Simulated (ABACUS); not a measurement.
Au: geometry relaxation (part 2 of 2)

Au (1 atom in the cell); Kohn-Sham DFT of a periodic cell, PBEsol, PseudoDojo NC SR 0.4.1 PBE standard, no spin polarisation (ABACUS 3.10.1); cutoff 1034.03 eV, 9×9×9 k-mesh, fermi-dirac of 0.05 eV. The structure derives from an entry of the Crystallography Open Database.

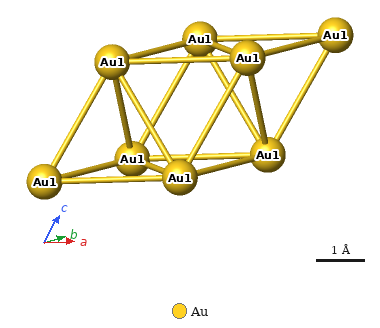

Fig. 1: The geometry at step 1 of the log (ball-and-stick view of the cell of the calculation, seen at an oblique angle; atoms are numbered from 1 in the order of the input).

**What the program printed, continued**
```
 Relaxation is not converged yet!
DIRECT COORDINATES
    atom                   x                   y                   z     mag                  vx                  vy                  vz
taud_Au1            0.0000000000        0.0000000000        0.0000000000  0.0000        0.0000000000        0.0000000000        0.0000000000

                          Volume (Bohr^3) = 116.495691
                             Volume (A^3) = 17.262860

 Lattice vectors: (Cartesian coordinate: in unit of a_0)
            +0.000000           +2.051293           +2.051293
            +2.051293           +0.000000           +2.051293
            +2.051293           +2.051293           -0.000000
 Reciprocal vectors: (Cartesian coordinate: in unit of 2 pi/a_0)
            -0.243749           +0.243749           +0.243749
            +0.243749           -0.243749           +0.243749
            +0.243749           +0.243749           -0.243749

 -------------------------------------------
 STEP OF RELAXATION : 2
 -------------------------------------------

[... set-up of the moved cell ...]

 PW ALGORITHM --------------- ION=   2  ELEC=   1--------------------------------
 Notice: Threshold on eigenvalues was too large.
 hsover_error=0.190000 > DRHO=0.000017
 Origin diag ethr = 0.010000
 New diag ethr = 0.000000

 Density error is 0.000005859958
                          Error Threshold = 0.000000090918
----------------------------------------------------------
     Energy           Rydberg                 eV
----------------------------------------------------------
 E_KohnSham     -296.0308731364      -4027.7066585703
 E_Harris       -296.0533034254      -4028.0118383088
 E_Fermi        1.4820748920         20.1646633935
----------------------------------------------------------

[... 2 further cycles ...]
 PW ALGORITHM --------------- ION=   2  ELEC=   4--------------------------------

 Density error is 0.000000000301
                          Error Threshold = 0.000000000159
----------------------------------------------------------
     Energy           Rydberg                 eV
----------------------------------------------------------
 E_KohnSham     -296.0308751328      -4027.7066857323
 E_KS(sigma->0) -296.0308573026      -4027.7064431406
 E_Harris       -296.0309223306      -4027.7073278920
 E_band         -15.7684643558       -214.5409639486
 E_one_elec     -83.1994318369       -1131.9863433446
 E_Hartree      52.3814739102        712.6865148172
 E_xc           -51.7232146377       -703.7304379495
 E_Ewald        -213.4896669081      -2904.6759340720
 E_entropy(-TS) -0.0000356603        -0.0004851833
 E_descf        0.0000000000         0.0000000000
 E_exx          0.0000000000         0.0000000000
 E_Fermi        1.4820836032         20.1647819164
----------------------------------------------------------

 charge density convergence is achieved
 final etot is -4027.70668573231 eV
 EFERMI = 20.16478191640 eV

 STATE ENERGY(eV) AND OCCUPATIONS    NSPIN == 1
[... levels at 9 further k points ...]

------------------------------------------------------------------------------------------
 TOTAL-FORCE (eV/Angstrom)
------------------------------------------------------------------------------------------
                       Au1         0.0000000000         0.0000000000         0.0000000000
------------------------------------------------------------------------------------------

----------------------------------------------------------------
 TOTAL-STRESS (KBAR)
----------------------------------------------------------------
       -26.8374128651        -0.0000000000        -0.0000000000
        -0.0000000000       -26.8374128651         0.0000000000
        -0.0000000000         0.0000000000       -26.8374128651
----------------------------------------------------------------
 TOTAL-PRESSURE: -26.837413 KBAR

 Largest gradient in force is 0.000000 eV/A.
 Threshold is 0.010000 eV/A.

 Largest gradient in stress is 26.837413 kbar.
 Threshold is 1.000000 kbar.

 Relaxation is not converged yet!
DIRECT COORDINATES
    atom                   x                   y                   z     mag                  vx                  vy                  vz
taud_Au1            0.0000000000        0.0000000000        0.0000000000  0.0000        0.0000000000        0.0000000000        0.0000000000

                          Volume (Bohr^3) = 114.680955
                             Volume (A^3) = 16.993944

 Lattice vectors: (Cartesian coordinate: in unit of a_0)
            -0.000000           +2.040586           +2.040586
            +2.040586           -0.000000           +2.040586
            +2.040586           +2.040586           -0.000000
 Reciprocal vectors: (Cartesian coordinate: in unit of 2 pi/a_0)
            -0.245028           +0.245028           +0.245028
            +0.245028           -0.245028           +0.245028
            +0.245028           +0.245028           -0.245028

 -------------------------------------------
 STEP OF RELAXATION : 3
 -------------------------------------------

[... set-up of the moved cell ...]

 PW ALGORITHM --------------- ION=   3  ELEC=   1--------------------------------
 Notice: Threshold on eigenvalues was too large.
 hsover_error=0.190000 > DRHO=0.000024
 Origin diag ethr = 0.010000
 New diag ethr = 0.000000

 Density error is 0.000015576630
                          Error Threshold = 0.000000128573
----------------------------------------------------------
     Energy           Rydberg                 eV
----------------------------------------------------------
 E_KohnSham     -296.0310384566      -4027.7089078664
 E_Harris       -295.9951623229      -4027.2207880268
 E_Fermi        1.5111553627         20.5603234961
----------------------------------------------------------

[... 2 further cycles ...]
 PW ALGORITHM --------------- ION=   3  ELEC=   4--------------------------------

 Density error is 0.000000000767
                          Error Threshold = 0.000000000439
----------------------------------------------------------
     Energy           Rydberg                 eV
----------------------------------------------------------
 E_KohnSham     -296.0310436246      -4027.7089781807
 E_KS(sigma->0) -296.0310252702      -4027.7087284571
 E_Harris       -296.0309684609      -4027.7079555260
 E_band         -15.2547829197       -207.5519694617
 E_one_elec     -81.4637831989       -1108.3716321417
 E_Hartree      51.7796872791        704.4987876535
 E_xc           -51.7370300370       -703.9184061009
 E_Ewald        -214.6098809590      -2919.9172281445
 E_entropy(-TS) -0.0000367087        -0.0004994472
 E_descf        0.0000000000         0.0000000000
 E_exx          0.0000000000         0.0000000000
 E_Fermi        1.5111419930         20.5601415916
----------------------------------------------------------

 charge density convergence is achieved
 final etot is -4027.70897818074 eV
 EFERMI = 20.56014159160 eV

 STATE ENERGY(eV) AND OCCUPATIONS    NSPIN == 1
 1/9 kpoint (Cartesian) = 0.00000 0.00000 0.00000 (1243 pws)
       1     -84.893392       0.002743
       2     -36.175015       0.002743
       3     -36.175015       0.002743
       4     -36.175015       0.002743
       5      10.635996       0.002743
       6      15.907724       0.002743
       7      15.907724       0.002743
       8      15.907724       0.002743
       9      17.451043       0.002743
      10      17.451043       0.002743
      11      35.014452       0.000000
      12      39.024552       0.000000
      13      39.024552       0.000000
      14      39.024552       0.000000

 2/9 kpoint (Cartesian) = 0.02723 0.02723 0.02723 (1279 pws)
       1     -84.891994       0.021948
       2     -36.201314       0.021948
       3     -36.178995       0.021948
       4     -36.178995       0.021948
       5      11.061629       0.021948
       6      15.778363       0.021948
       7      16.044671       0.021948
       8      16.044671       0.021948
       9      17.397427       0.021948
      10      17.397427       0.021948
      11      35.444471       0.000000
      12      36.855659       0.000000
      13      39.524859       0.000000
      14      39.524859       0.000000

 3/9 kpoint (Cartesian) = 0.05445 0.05445 0.05445 (1290 pws)
       1     -84.888428       0.021948
       2     -36.267546       0.021948
       3     -36.189060       0.021948
       4     -36.189060       0.021948
       5      12.154679       0.021948
       6      15.675774       0.021948
       7      16.203676       0.021948
       8      16.203676       0.021948
       9      17.506903       0.021948
      10      17.506903       0.021948
      11      32.808877       0.000000
      12      36.200870       0.000000
      13      40.502128       0.000000
      14      40.502128       0.000000

 4/9 kpoint (Cartesian) = 0.08168 0.08168 0.08168 (1272 pws)
       1     -84.884367       0.021948
       2     -36.342245       0.021948
       3     -36.200483       0.021948
       4     -36.200483       0.021948
       5      13.065068       0.021948
       6      16.062534       0.021948
       7      16.062534       0.021948
       8      16.598579       0.021948
       9      18.067145       0.021948
      10      18.067145       0.021948
      11      28.460836       0.000000
      12      35.360852       0.000000
      13      39.404535       0.000000
      14      39.404535       0.000000

 5/9 kpoint (Cartesian) = 0.10890 0.10890 0.10890 (1266 pws)
       1     -84.881716       0.021948
       2     -36.390653       0.021948
       3     -36.207926       0.021948
       4     -36.207926       0.021948
       5      13.230319       0.021948
       6      15.895626       0.021948
       7      15.895626       0.021948
       8      18.587553       0.021948
       9      18.587553       0.021948
      10      18.879507       0.021948
      11      24.544506       0.000000
      12      34.573862       0.000000
      13      37.897287       0.000000
      14      37.897287       0.000000

 6/9 kpoint (Cartesian) = 0.00000 0.00000 0.05445 (1287 pws)
       1     -84.891527       0.016461
       2     -36.200476       0.016461
       3     -36.185102       0.016461
       4     -36.185102       0.016461
       5      11.205928       0.016461
       6      15.618158       0.016461
       7      16.167351       0.016461
       8      16.167351       0.016461
       9      17.144560       0.016461
      10      17.577764       0.016461
      11      35.699655       0.000000
      12      37.687698       0.000000
      13      38.573771       0.000000
      14      38.573771       0.000000

[... levels at 3 further k points ...]

------------------------------------------------------------------------------------------
 TOTAL-FORCE (eV/Angstrom)
------------------------------------------------------------------------------------------
                       Au1         0.0000000000         0.0000000000         0.0000000000
------------------------------------------------------------------------------------------

----------------------------------------------------------------
 TOTAL-STRESS (KBAR)
----------------------------------------------------------------
         0.0449326817         0.0000000000        -0.0000000000
         0.0000000000         0.0449326817        -0.0000000000
         0.0000000000        -0.0000000000         0.0449326817
----------------------------------------------------------------
 TOTAL-PRESSURE: 0.044933 KBAR

 Largest gradient in force is 0.000000 eV/A.
 Threshold is 0.010000 eV/A.

 Largest gradient in stress is 0.044933 kbar.
 Threshold is 1.000000 kbar.

 Relaxation is converged!

 --------------------------------------------
 !FINAL_ETOT_IS -4027.7089781807353575 eV
 --------------------------------------------
```

**Standard output**
```
ABACUS v3.10.1

               Atomic-orbital Based Ab-initio Computation at UStc

 dft_functional readin is: pbesol
 dft_functional in pseudopot file is: PBE
 Please make sure this is what you need

%%%%%%%%%%%%%%%%%%%%%%%%%%%%%%%%%%%%%%%%%%%%%%%%%%%%%%%%%%%%%%%%%%%%%%%%%%%%%%%%%%%%%%%%%%%%%%%%%%%%%%%%%
 Warning: the number of valence electrons in pseudopotential > 11 for Au: [Xe] 4f14 5d10 6s1
 Pseudopotentials with additional electrons can yield (more) accurate outcomes, but may be less efficient.
 If you're confident that your chosen pseudopotential is appropriate, you can safely ignore this warning.
%%%%%%%%%%%%%%%%%%%%%%%%%%%%%%%%%%%%%%%%%%%%%%%%%%%%%%%%%%%%%%%%%%%%%%%%%%%%%%%%%%%%%%%%%%%%%%%%%%%%%%%%%

 UNIFORM GRID DIM        : 32 * 32 * 32
 UNIFORM GRID DIM(BIG)   : 32 * 32 * 32
 ---------------------------------------------------------
 Cell relaxation calculations
 ---------------------------------------------------------
 SPIN    KPOINTS         PROCESSORS  THREADS
 1       35              4           4
 ---------------------------------------------------------
 Use plane wave basis
 ---------------------------------------------------------
 ELEMENT NATOM       XC
 Au      1
 ---------------------------------------------------------
 Initial plane wave basis and FFT box
 ---------------------------------------------------------
 -------------------------------------------
 STEP OF RELAXATION : 1
 -------------------------------------------
 START CHARGE      : atomic
 ITER       ETOT/eV          EDIFF/eV         DRHO
 DA1     -4.02732534e+03   0.00000000e+00   8.2337e-02
 DA2     -4.02764483e+03  -3.19483485e-01   2.0400e-02
 DA3     -4.02770800e+03  -6.31731193e-02   1.4234e-04
 DA4     -4.02770834e+03  -3.36648405e-04   2.0672e-06
 DA5     -4.02770834e+03  -4.19891437e-06   1.2791e-06
 DA6     -4.02770834e+03  -3.11827127e-06   1.3077e-09
----------------------------------------------------------------
 TOTAL-STRESS (KBAR)
----------------------------------------------------------------
        15.2216331950        -0.0000000000         0.0000000000
        -0.0000000000        15.2216331950         0.0000000000
        -0.0000000000         0.0000000000        15.2216331950
----------------------------------------------------------------
 TOTAL-PRESSURE: 15.221633 KBAR

 ETOT DIFF (eV)       : 0.000000
 LARGEST GRAD (eV/A)  : 0.000000
 -------------------------------------------
 STEP OF RELAXATION : 2
 -------------------------------------------
 ITER       ETOT/eV          EDIFF/eV         DRHO
 DA1     -4.02770666e+03   0.00000000e+00   5.8600e-06
 DA2     -4.02770668e+03  -2.18349128e-05   1.8123e-06
 DA3     -4.02770669e+03  -5.29034323e-06   3.0172e-08
 DA4     -4.02770669e+03  -3.67741299e-08   3.0112e-10
----------------------------------------------------------------
 TOTAL-STRESS (KBAR)
----------------------------------------------------------------
       -26.8374128651        -0.0000000000        -0.0000000000
        -0.0000000000       -26.8374128651         0.0000000000
        -0.0000000000         0.0000000000       -26.8374128651
----------------------------------------------------------------
 TOTAL-PRESSURE: -26.837413 KBAR

 ETOT DIFF (eV)       : 0.001658
 LARGEST GRAD (eV/A)  : 0.000000
 -------------------------------------------
 STEP OF RELAXATION : 3
 -------------------------------------------
 ITER       ETOT/eV          EDIFF/eV         DRHO
 DA1     -4.02770891e+03   0.00000000e+00   1.5577e-05
 DA2     -4.02770896e+03  -5.66300401e-05   4.6575e-06
 DA3     -4.02770898e+03  -1.35906222e-05   8.3371e-08
 DA4     -4.02770898e+03  -9.36364056e-08   7.6742e-10
----------------------------------------------------------------
 TOTAL-STRESS (KBAR)
----------------------------------------------------------------
         0.0449326817         0.0000000000        -0.0000000000
         0.0000000000         0.0449326817        -0.0000000000
         0.0000000000        -0.0000000000         0.0449326817
----------------------------------------------------------------
 TOTAL-PRESSURE: 0.044933 KBAR

 ETOT DIFF (eV)       : -0.002292
 LARGEST GRAD (eV/A)  : 0.000000
```

**Trajectory as extended XYZ (Å, eV, eV/Å), 3 frames, from step=0 to step=2**
```
1
Lattice="0.0000 2.0350 2.0350 2.0350 0.0000 2.0350 2.0350 2.0350 0.0000" Properties=species:S:1:pos:R:3:forces:R:3 step=0 energy=-4027.70834 pressure_GPa=1.52
Au    0.0000    0.0000    0.0000    0.0000   0.0000   0.0000
1
Lattice="0.0000 2.0513 2.0513 2.0513 0.0000 2.0513 2.0513 2.0513 -0.0000" Properties=species:S:1:pos:R:3:forces:R:3 step=1 energy=-4027.70669 pressure_GPa=-2.68
Au    0.0000    0.0000    0.0000    0.0000   0.0000   0.0000
1
Lattice="-0.0000 2.0406 2.0406 2.0406 -0.0000 2.0406 2.0406 2.0406 -0.0000" Properties=species:S:1:pos:R:3:forces:R:3 step=2 energy=-4027.70898 pressure_GPa=0.00
Au    0.0000    0.0000    0.0000    0.0000   0.0000   0.0000
```

This output came from the following input.

**The input**
```
INPUT_PARAMETERS
suffix              Au
calculation         cell-relax
basis_type          pw
pseudo_dir          ./
symmetry            1
dft_functional      pbesol
ecutwfc             76
pseudo_rcut         10
nspin               1
nbands              14
ks_solver           dav
smearing_method     fd
smearing_sigma      0.00367493
scf_thr             1e-08
scf_nmax            100
mixing_type         broyden
mixing_beta         0.7
cal_force           1
cal_stress          1
relax_nmax          60
force_thr_ev        0.01
relax_method        cg
out_stru            1
stress_thr          1
kpar                4
```

**File STRU**
```
ATOMIC_SPECIES
Au 196.9666 Au.upf

LATTICE_CONSTANT
1.8897261246

LATTICE_VECTORS
0.0000000000 2.0350000000 2.0350000000
2.0350000000 0.0000000000 2.0350000000
2.0350000000 2.0350000000 0.0000000000

ATOMIC_POSITIONS
Direct

Au
0.0
1
0.0000000000 0.0000000000 0.0000000000 1 1 1
```

**File KPT**
```
K_POINTS
0
Gamma
9 9 9 0 0 0
```

Launch command:
```bash
OMP_NUM_THREADS=1 mpirun -np 4 abacus > log
```

**Summary**

```json
{"quantity": "outcome", "value": "converged"}
{"quantity": "space group (tolerance 0.01 Å)", "value": "Fm-3m (225)"}
{"quantity": "electrons treated", "value": "19"}
{"quantity": "free energy", "value": "−4027.7090 eV"}
{"quantity": "Fermi energy", "value": "20.560 eV"}
{"quantity": "gap on the k-point mesh", "value": "none (metallic)"}
{"quantity": "pressure", "value": "0.00 GPa"}
{"quantity": "final volume", "value": "16.99 Å³"}
{"quantity": "largest force (length of the vector) at the end", "value": "under 0.001 eV/Å"}
{"quantity": "final cell", "value": "a = 2.886 Å, b = 2.886 Å, c = 2.886 Å, α = 60.00°, β = 60.00°, γ = 60.00°"}
{"quantity": "hardware", "value": "4 threads of Intel Xeon (Granite Rapids), 16 GiB of memory available, shared host"}
```

Spin–orbit coupling is left out, which matters for Au.
